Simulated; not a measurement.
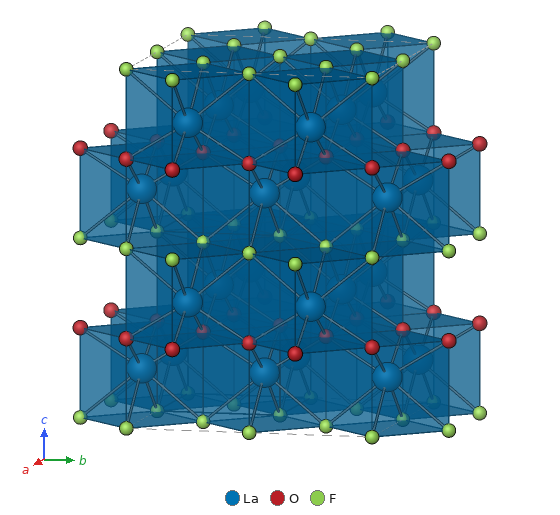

Polyhedra are drawn about La (bonds: F–La below 3 Å and La–O below 2.7 Å); other atoms are plain spheres.

The compound is LaOF (space group P4/nmm, No. 129), taken as the geometry relaxed with DFT, PBE, plane waves, PAW.

Sharing among the drawn polyhedra:

```json
{"site": "La", "polyhedron": "LaO4F4 cube", "corner-sharing neighbours": "0", "edge-sharing": "12", "face-sharing": "0", "bond (Å)": "2.40–2.65"}
```

They form a three-dimensional framework of edge-sharing cubes.

Time and hardware: the PBE relaxation behind this (6 atoms in its input) took 22 s of wall time on 2 threads of AMD EPYC 7R13 (Zen 3), with a peak memory of 0.57 GiB. The host was shared, and the program was a development build.
